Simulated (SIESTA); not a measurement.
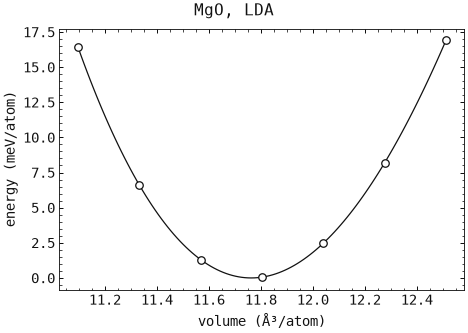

The figure shows the energy against volume for MgO, space group P6_3mc (No. 186).

Structure:
```
Mg O
1.0
     3.30779    0.00000    0.00000
    -1.65389    2.86463    0.00000
     0.00000    0.00000    4.98288
Mg O
2 2
Direct
  0.66667 0.33333 0.50216
  0.33333 0.66667 0.00216
  0.66667 0.33333 0.90244
  0.33333 0.66667 0.40244
```

Calculation (SIESTA 5.4.2): DFT in numerical atomic orbitals with pseudopotentials, no spin polarisation; energies at scaled volumes of the given cell, shape and fractions fixed, counted from the fit's minimum, third-order Birch-Murnaghan fit. Level: LDA.

```
         setting                                                                     value
          k mesh                                                                     9×9×6
     occupations                                                               Fermi–Dirac
  smearing width                                                                   0.05 eV
      potentials  PseudoDojo 0.4 standard, converted to PSML, two zetas on semicore shells
program settings                                             basis DZP, mesh cutoff 800 Ry
```

This calculation gives: equilibrium volume 11.76 Å³/atom and bulk modulus 126 GPa.

Now O is replaced by Te on all its sites, which gives MgTe in the same structure. The second calculation uses k mesh 7×7×4. How do these quantities change?

The equilibrium volume rises from 11.76 to 32.79 Å³/atom (+179 %) and the bulk modulus falls from 126 to 38 GPa (−70 %).

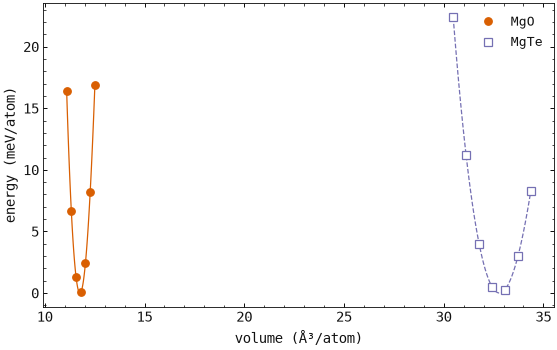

The two results together.

For both, limits of the calculation: mulliken charges of long orbitals; the atomic fractions, and in a volume scan the shape, are frozen while scaling, which makes layered, chain and framework solids too stiff.

V0 and the bulk modulus come from third-order Birch–Murnaghan fits.

Time and hardware: two timed runs behind this (LDA equation of state; inputs of 4 atoms) took 3.9 min of wall time each, on one thread of Arm Neoverse V2. The hosts were shared, so the times are rough.
